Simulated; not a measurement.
One cell, run at 12 values of the k-point mesh.
- system: Ni3Sn (Pmmn, 8 atoms in the cell)
- method: DFT PBE, scalar-relativistic, plane waves, PAW; cutoff 420 eV, Gaussian smearing of 0.1 eV, no spin polarisation
ΔE is the free energy less its value at the densest setting, 12×10×12.
Dashed lines or grey bands mark the tolerance: 1 meV/atom.
On logarithmic panels, open markers lie below the reference value and filled ones above.
Values: 1×1×1, 2×1×2, 2×2×2, 4×2×2, 4×4×4, 6×4×6, 6×6×6, 8×6×8, 8×8×8, 10×8×10, 12×10×10 and 12×10×12.

How do the results converge (to 1 meV/atom)?

Answer. The free energy is within 1 meV/atom of the densest setting's value from 6×4×6 on. It is off by 470 meV/atom at 1×1×1, 13 meV/atom at 2×2×2 and 1.8 meV/atom at 4×4×4. The system is metallic at this level.

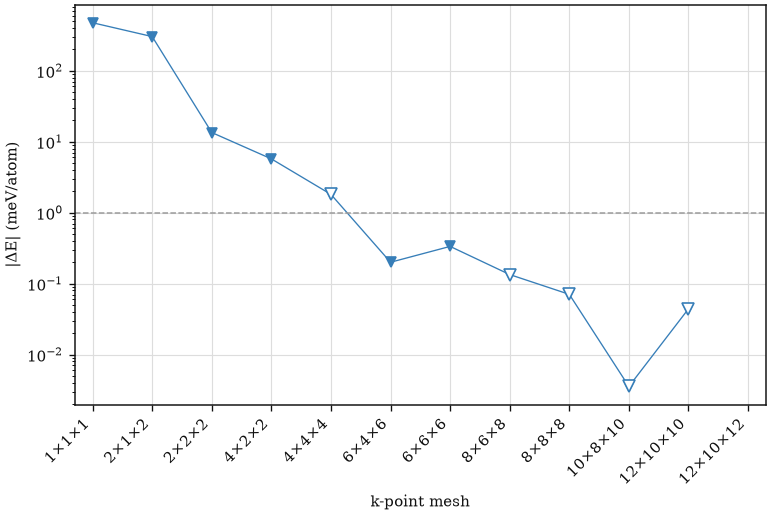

Time and hardware: 12 timed runs behind this (PBE single point; inputs of 8 atoms) took 1.3 s to 1.9 min of wall time each (median 24 s), on 2 threads of Intel Xeon at 2.5 GHz (Skylake/Cascade Lake) or Intel Xeon at 2.7 GHz. The hosts were shared, and the program was a development build.
